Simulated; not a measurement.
System: W, space group Im-3m (No. 229).

The given structure:
```yaml
crystal:
  lattice:
    - [-1.59730, 1.59730, 1.59730]
    - [1.59730, -1.59730, 1.59730]
    - [1.59730, 1.59730, -1.59730]
  atoms:
    - { symbol: W, position: [0.00000, 0.00000, 0.00000] }
```

Calculation: homogeneous strain of a crystal along one Voigt pattern with engineering shear, fractional coordinates fixed, by plane-wave density functional theory with PAW datasets, free energies less that of the undisturbed cell, pressure positive in compression; scalar-relativistic. Level: PBEsol, no spin polarisation.

- wave cutoff: 420 eV
- k mesh: 20×20×20
- occupations: Gaussian
- smearing width: 0.15 eV
- k shift: (0, 0, 0) (mesh steps)
- start: as given
- strain pattern: (0, 0, 0, 0, 1, 0) (xx yy zz yz xz xy with engineering shear)

The points at strain −0.045, −0.015, 0.03 and 0.06 follow from computed ones by symmetry.

What does the calculation give for the energy change, tensile stress summed over the strain pattern and pressure against strain? The strain takes the values −0.0600, −0.0450, −0.0300, −0.0150, 0.0000, 0.0075, 0.0150, 0.0225, 0.0300, 0.0375, 0.0450, 0.0525, 0.0600.

The energy rises on both sides of the starting structure, which is therefore the lowest of these points. The energy change is 23.92 meV/atom at strain −0.0600 and 23.92 meV/atom at 0.0600; the lowest computed point is at strain 0.0000 (0.00 meV/atom), and no other minimum shows. The tensile stress summed over the strain pattern rises from −8.1 GPa at strain −0.0600 to 8.1 GPa at 0.0600, and changes sign near 0.000. The pressure goes from −10.564 GPa at strain −0.0600 to −10.564 GPa at 0.0600, not monotonically, with a low of −11.459 GPa at 0.0000.

```tsv
strain	energy change (meV/atom)	tensile stress summed over the strain pattern (GPa)	pressure (GPa)
-0.0600	23.92	-8.1	-10.564
-0.0450	13.50	-6.1	-10.943
-0.0300	6.04	-4.1	-11.223
-0.0150	1.52	-2.1	-11.399
0.0000	0.00	0.0	-11.459
0.0075	0.38	1.0	-11.444
0.0150	1.52	2.1	-11.399
0.0225	3.41	3.1	-11.325
0.0300	6.04	4.1	-11.223
0.0375	9.41	5.1	-11.095
0.0450	13.50	6.1	-10.943
0.0525	18.34	7.1	-10.767
0.0600	23.92	8.1	-10.564
```

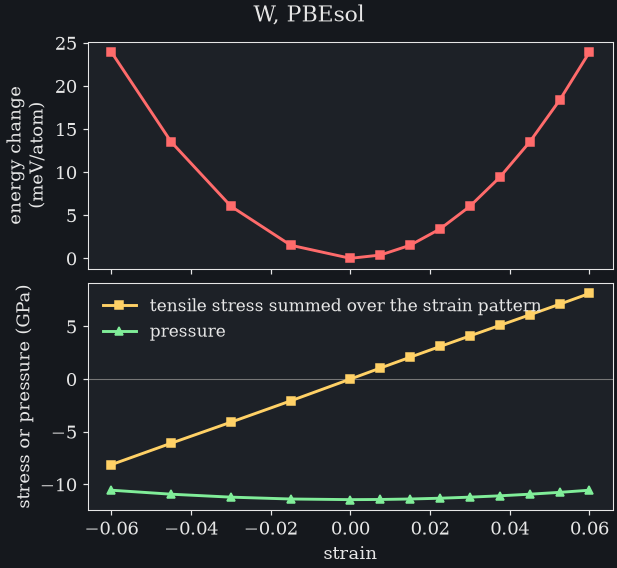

Caveats: reference crystal is not relaxed.

Time and hardware: 9 of the runs behind this (PBEsol single point) needed 5.4 to 33 s of wall time each (median 23 s), on one thread of Intel Xeon at 2.5 GHz (Skylake/Cascade Lake) or Intel Xeon at 2.7 GHz. Launch command: `dft run input.yaml --threads 1 --pin off --max-ram 2560MiB --backend cpu --events-out ev --progress --plain --runs-dir out`. The hosts were shared with other jobs. The program was a development build.
